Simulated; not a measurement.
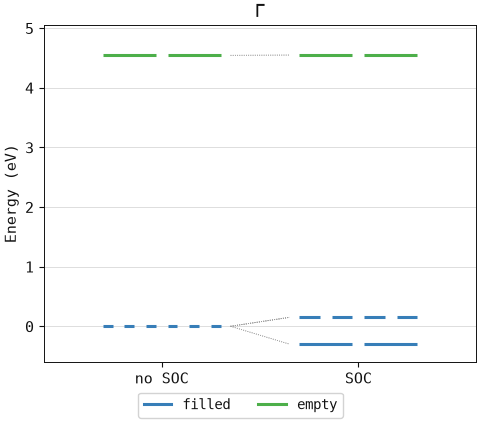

Levels at Γ, each bar one state with spin counted. Zero is the valence top without spin-orbit coupling, and the two sets are aligned on the mean of the six top valence states at Γ.

System: zincblende BeSe, space group F-43m, 2 atoms in the primitive cell; cubic a = 5.070 Å. Run without spin-orbit coupling: PBEsol, all-electron LAPW, 7×7×7 k mesh, Fermi-Dirac smearing of 0.05 eV. Run with it: PBEsol, all-electron LAPW, relativistic spinors, 7×7×7 k mesh, Fermi-Dirac smearing of 0.05 eV. Neither carries moments.

**How does spin-orbit coupling split the valence top at Γ?**

The threefold valence top at Γ (six states with spin) splits into a fourfold level on top and a twofold one 0.45 eV below it, the split-off level.

**What happens to the direct gaps?**

The vertical gap goes from 4.54 to 4.40 eV at Γ. A third of the splitting is 0.15 eV, which accounts for the change at Γ: the fourfold level rises by about that much.

LDA, GGA and most meta-GGA functionals understate gaps.

Wall times with 2 atoms in the input: PBEsol band structure, 7.5 s; PBEsol band structure with spin-orbit coupling, 48 s. They ran on one thread of Arm Neoverse V2. This isn't a like-for-like benchmark. The hosts were shared with other jobs. The program was a development build.
